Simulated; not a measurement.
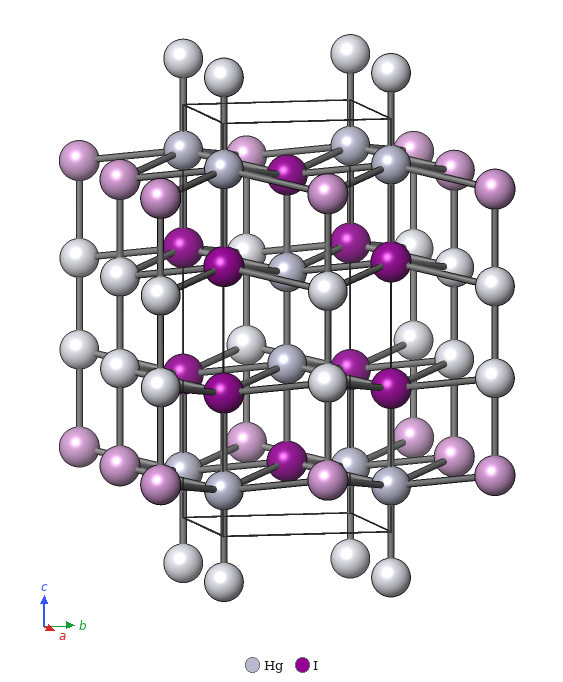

Structure drawing (ball-and-stick), viewed slightly off an axis. The outline marks the conventional unit cell. Periodic images bonded to atoms of the box are shown as well, in fainter colours.

HgI, space group I4/mmm (No. 139), a = 4.869 Å, b = 4.869 Å, c = 11.764 Å, α = 90.00°, β = 90.00°, γ = 90.00°. Its origin is a structure based on an entry of the Crystallography Open Database. The cell was then strained or its atoms displaced on purpose. The program was used for an electronic-structure calculation on it.

This one geometry was computed with an electronic-structure code (DFT, plane waves, PAW) at three levels of theory: HSE06, PBE and r2SCAN.

### How does the band gap change with the level of theory?

PBE: a gap of 1.34 eV, indirect; r2SCAN: a gap of 1.66 eV, indirect; HSE06: a gap of 2.12 eV, indirect.

### Collect the results in a table.

| level | cutoff (eV) | k-mesh of the run's cell | gap (eV) | pressure (GPa) |
| --- | --- | --- | --- | --- |
| HSE06 | 420 | 6×6×6 | 2.12 | 1.2 |
| PBE | 420 | 8×8×8 | 1.34 | 2.1 |
| r2SCAN | 500 | 8×8×8 | 1.66 | 1.1 |

Gaps are taken on the k-mesh, the band path or extra points of each run.

Wall time of the runs with 4 atoms in the input: PBE single point, 6.2 s; r2SCAN single point, 14 s; HSE06 single point, 6.5 min. They ran on 4 threads of Arm Neoverse V1. The times give a sense of scale, and aren't a controlled comparison. The hosts were shared, and the program was a development build.
